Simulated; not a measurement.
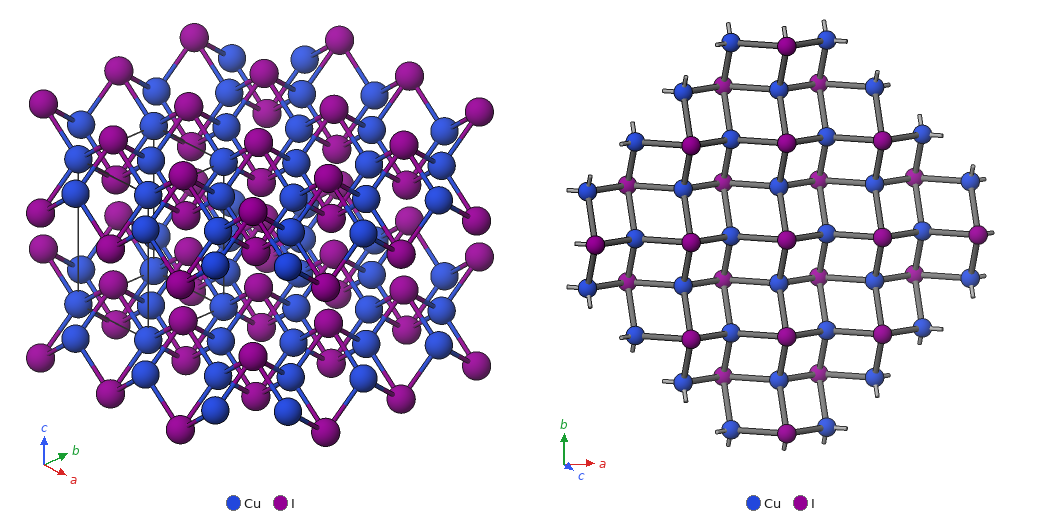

Left: the structure. Right: its underlying net. Nodes are coloured by element. One layer is drawn. Edges to nodes outside the piece are drawn as stubs.

CuI (space group P4/nmm, No. 129): the input geometry of an electronic-structure calculation (not necessarily at equilibrium).

Bonds are taken as Cu–I below 3 Å; no other contact counts. Atoms with one bond or none are removed and atoms with two bonds are replaced by edges, until no such atom is left.

The result is a uninodal 4-connected, two-periodic (layers) net: Cu and I are 4-connected nodes. It is the sql net, known from the square lattice. The layers lie parallel to (001).

```tsv
node	links	point symbol	coordination sequence
Cu and I	4	4^4.6^2	4 8 12 16 20 24
```

Timing: the run behind this (4 atoms in its input) took 41 s of wall time on one thread (processor not recorded). The program was a development build.
